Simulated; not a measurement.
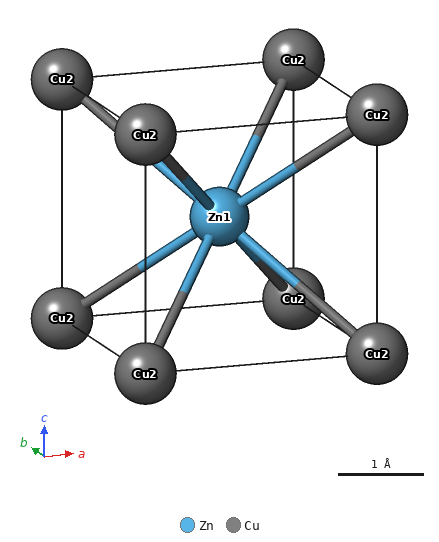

**Figure 1.** The structure (ball-and-stick view of the cell of the calculation, seen slightly off an axis; atoms are numbered from 1 in the order of the input).

# What a change does: single-point calculation on ZnCu

System: ZnCu (Pm-3m, 2 atoms in the cell).
Method of the first run: DFT PBEsol, scalar-relativistic, plane waves, PAW, no spin polarisation.

The structure derives from an entry of the Crystallography Open Database. Text and figures count atoms from 1; the logs count them from 0 in places.

## Input, the first run
```yaml
crystal:
  lattice:
    - [2.9203798, 0.0, 0.0]
    - [0.0, 2.9203798, 0.0]
    - [0.0, 0.0, 2.9203798]
  atoms:
    - { symbol: Zn, position: [0.5, 0.5, 0.5] }
    - { symbol: Cu, position: [0.0, 0.0, 0.0] }
basis:
  ecutwfc: 420
kpoints:
  mp_grid: { grid: [14, 14, 14] }
hamiltonian:
  xc: pbesol
scf:
  occupations: { method: gaussian, width: 0.1 }
output:
  forces: true
  stress: true
  eigenvalues: true
  populations: true
```

Command:
```bash
dft run input.yaml --threads 1 --pin off --max-ram 1331MiB --backend cpu --events-out ev --progress --plain --runs-dir out
```

Hardware: 1 thread of an x86-64 CPU, shared host.

## Output, shortened to warnings, some set-up lines, iterations and results (the first run)
```
Basis set: ecut = 420 eV, 461 PW (Γ), exchange–correlation on 40×40×40 points (8 copies of the dense FFT grid, shifted against one another)
Symmetry: 48 space group operations
k-points: 120 of 2744
Initial density: superposition of atomic densities (neutral atoms: chi_scale 0, normalization atom), corrected by the library's trained network
[...]
SCF iter   1: F=—  HF=-9869.891253 eV  |F-HF|=—  |Δ(HF+E_count)|=         —  Δρ=1.36e-2  dr2=2.49e-2  ethr=1.77e-3  ⟨swp⟩=5.3  Hψ=10170  notcnv=0
SCF iter   2: F=—  HF=-9869.886166 eV  |F-HF|=—  |Δ(HF+E_count)|=   5.09e-3  Δρ=1.09e-3  dr2=2.05e-4  ethr=8.02e-5  ⟨swp⟩=2.5  Hψ=5127  notcnv=0  defer=50
SCF iter   3: F=—  HF=-9869.885985 eV  |F-HF|=—  |Δ(HF+E_count)|=   1.81e-4  Δρ=8.08e-4  dr2=6.90e-5  ethr=6.60e-7  ⟨swp⟩=2.0  Hψ=4198  notcnv=0  defer=50
SCF iter   4: F=—  HF=-9869.886002 eV  |F-HF|=—  |Δ(HF+E_count)|=   1.67e-5  Δρ=3.92e-4  dr2=2.29e-5  ethr=2.23e-7  ⟨swp⟩=2.4  Hψ=3410  notcnv=0  defer=50
SCF iter   5: F=—  HF=-9869.885993 eV  |F-HF|=—  |Δ(HF+E_count)|=   8.84e-6  Δρ=2.98e-5  dr2=1.78e-7  ethr=7.39e-8  ⟨swp⟩=2.0  Hψ=3516  notcnv=0  defer=50
SCF iter   6: F=-9869.885993 eV  HF=-9869.885993 eV  |F-HF|=4.36e-9  |Δ(HF+E_count)|=   8.77e-9  Δρ=3.44e-6  dr2=2.16e-9  ethr=3.23e-10  ⟨swp⟩=6.0  Hψ=10769  notcnv=0
SCF 1 converged in 6 iterations: F = -9869.885993 eV  dr2 = 2.16e-9
SCF converged after 6 iterations
Free energy (F): -9869.885993 eV
Harris-Foulkes:  -9869.885993 eV  (|F-HF|=4.36e-9)
Internal energy: -9869.884547 eV  (E = F + TS)
E sigma→0 (E₀):  -9869.885270 eV
Entropy (-TS):   -0.001446 eV (-0.723 meV/atom)
Fermi energy:    14.810566 eV
--- Per-component energies (eV) ---
  E_band       = -308.930139
  E_kinetic    = 432.544089
  E_local      = -5730.805281  (includes V_loc(G=0)·N_el)
  E_nonlocal   = 1003.875977
  E_hartree    = 2498.244605
  E_xc         = -226.179444
  E_vxc        = -169.808919  (∫ρ·V_xc dr)
  E_paw        = -3414.551854  (= ΣΔE_a)
  E_vpaw       = -841.225195  (= ΣTr[D̂ρ^β])
  E_aug_tail   = -0.000112  (compensation charges beyond the density's cutoff)
  E_ewald      = -4434.016084
  E_core_change = 1.003557  (= ΣΔE_core)
  E_smearing   = -0.001446  (= −TS)
  E_closure    = -0.000000  (closes the sum)
  Σ components = -9869.885993   (vs F -9869.885993, Δ=0.00e0)
--- Forces (eV/Å), atoms counted from 1 ---
  atom   1  Zn     0.00000000    -0.00000000     0.00000000
  atom   2  Cu    -0.00000000     0.00000000     0.00000000
  max |Σ_I F_I| component: 3.83e-29 eV/Å
--- Stress (GPa, compression-positive) ---
       -1.699225       0.000000       0.000000
        0.000000      -1.699225       0.000000
        0.000000       0.000000      -1.699225
  P = ⅓ Tr σ = -1.6992 GPa (-16.992 kbar)
--- Löwdin populations: 2 sites ---
  site symbol       q [e]
     0     Zn     11.2132
     1     Cu     19.0762
  spilling = 0.022922 (of n_electrons = 31.000000)
```

For the second run the input was changed thus:
```diff
-    - [2.9203798, 0.0, 0.0]
-    - [0.0, 2.9203798, 0.0]
-    - [0.0, 0.0, 2.9203798]
+    - [3.02118715, 0.0, 0.0]
+    - [0.0, 3.02118715, 0.0]
+    - [0.0, 0.0, 3.02118715]
-  xc: pbesol
+  xc: pbe
-  populations: true
```

What does this change do to the results?

The total energies belong to different methods, so their difference says nothing on which is more stable or more accurate. The pressure goes from −1.70 to −5.78 GPa. The volume per atom goes from 12.45 to 13.79 Å³. The functional changes from PBEsol to PBE. The number of SCF iterations is the same. The plane waves at Γ go from 461 to 515.

## Output, shortened to warnings, some set-up lines, iterations and results (the second run)
```
Basis set: ecut = 420 eV, 515 PW (Γ), exchange–correlation on 48×48×48 points (8 copies of the dense FFT grid, shifted against one another)
Symmetry: 48 space group operations
k-points: 120 of 2744
Initial density: superposition of atomic densities (neutral atoms: chi_scale 0, normalization atom), corrected by the library's trained network
[...]
SCF iter   1: F=—  HF=-9944.358967 eV  |F-HF|=—  |Δ(HF+E_count)|=         —  Δρ=1.55e-3  dr2=3.38e-4  ethr=1.77e-3  ⟨swp⟩=5.3  Hψ=10185  notcnv=0
SCF iter   2: F=—  HF=-9944.359588 eV  |F-HF|=—  |Δ(HF+E_count)|=   6.21e-4  Δρ=7.53e-4  dr2=7.70e-5  ethr=1.09e-6  ⟨swp⟩=2.5  Hψ=5330  notcnv=0
SCF iter   3: F=—  HF=-9944.359613 eV  |F-HF|=—  |Δ(HF+E_count)|=   2.53e-5  Δρ=3.64e-4  dr2=2.81e-5  ethr=2.48e-7  ⟨swp⟩=2.1  Hψ=3329  notcnv=0
SCF iter   4: F=—  HF=-9944.359608 eV  |F-HF|=—  |Δ(HF+E_count)|=   5.52e-6  Δρ=1.08e-4  dr2=2.35e-6  ethr=9.05e-8  ⟨swp⟩=2.0  Hψ=3041  notcnv=0
SCF iter   5: F=—  HF=-9944.359607 eV  |F-HF|=—  |Δ(HF+E_count)|=   6.34e-7  Δρ=3.62e-5  dr2=5.38e-7  ethr=7.58e-9  ⟨swp⟩=2.0  Hψ=3025  notcnv=0
SCF iter   6: F=-9944.359607 eV  HF=-9944.359607 eV  |F-HF|=6.97e-8  |Δ(HF+E_count)|=   6.79e-8  Δρ=1.31e-5  dr2=8.21e-8  ethr=3.23e-10  ⟨swp⟩=4.6  Hψ=11075  notcnv=0
SCF 1 converged in 6 iterations: F = -9944.359607 eV  dr2 = 8.21e-8
SCF converged after 6 iterations
Free energy (F): -9944.359607 eV
Harris-Foulkes:  -9944.359607 eV  (|F-HF|=6.97e-8)
Internal energy: -9944.357685 eV  (E = F + TS)
E sigma→0 (E₀):  -9944.358646 eV
Entropy (-TS):   -0.001922 eV (-0.961 meV/atom)
Fermi energy:    13.153192 eV
--- Per-component energies (eV) ---
  E_band       = -354.475665
  E_kinetic    = 429.905640
  E_local      = -5976.818751  (includes V_loc(G=0)·N_el)
  E_nonlocal   = 1002.734376
  E_hartree    = 2602.530179
  E_xc         = -226.457525
  E_vxc        = -167.121638  (∫ρ·V_xc dr)
  E_paw        = -3490.184423  (= ΣΔE_a)
  E_vpaw       = -848.240160  (= ΣTr[D̂ρ^β])
  E_aug_tail   = -0.000028  (compensation charges beyond the density's cutoff)
  E_ewald      = -4286.067153
  E_smearing   = -0.001922  (= −TS)
  E_closure    = 0.000000  (closes the sum)
  Σ components = -9944.359607   (vs F -9944.359607, Δ=0.00e0)
--- Forces (eV/Å), atoms counted from 1 ---
  atom   1  Zn     0.00000000     0.00000000     0.00000000
  atom   2  Cu    -0.00000000     0.00000000    -0.00000000
  max |Σ_I F_I| component: 2.47e-29 eV/Å
--- Stress (GPa, compression-positive) ---
       -5.776925       0.000000       0.000000
        0.000000      -5.776925       0.000000
        0.000000       0.000000      -5.776925
  P = ⅓ Tr σ = -5.7769 GPa (-57.769 kbar)
```

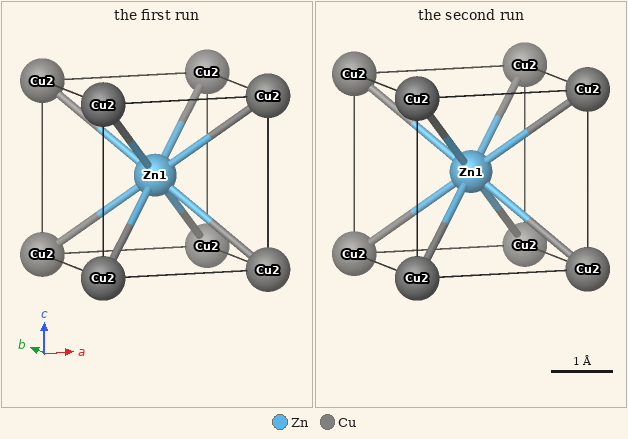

**Figure 2.** The two input geometries at one scale (ball-and-stick view of the cell of the calculation, seen slightly off an axis). No atom moves by more than 0.005 Å relative to the cell. The drawn cell changes as follows: a = b = c 2.920 → 3.021 Å (+3.5 %); the volume changes by +10.7 %. Among the contacts that change: Zn1–Cu2 2.529 → 2.616 Å.

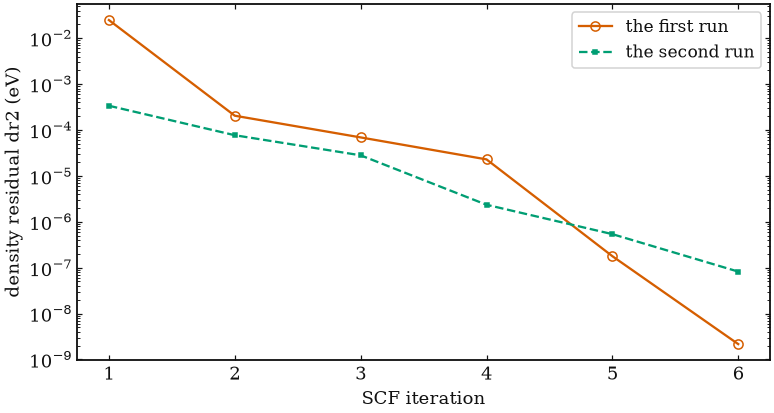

**Figure 3.** Convergence of the two runs: density residual dr2 against the SCF iteration. The first run takes 6 iterations in all, and the second run takes 6.

## The two runs side by side

| quantity | the first run | the second run |
| --- | --- | --- |
| outcome | converged | converged |
| free energy per atom (eV) | −4934.9430 | −4972.1798 |
| energy per atom, smearing taken to zero (eV) | −4934.9426 | −4972.1793 |
| gap on the mesh (eV) | 0.00 | 0.00 |
| pressure (GPa) | −1.70 | −5.78 |
| volume per atom (Å³) | 12.45 | 13.79 |
| largest force (eV/Å) | 0.000 | 0.000 |
| SCF iterations | 6 | 6 |
| irreducible k-points | 120 | 120 |
| plane waves at Γ | 461 | 515 |
| wall time (shared host) | 6.9 s | 7 s |

For the second run: The cell is under a tension of 5.8 GPa at this level, so it is not at its volume of zero pressure.
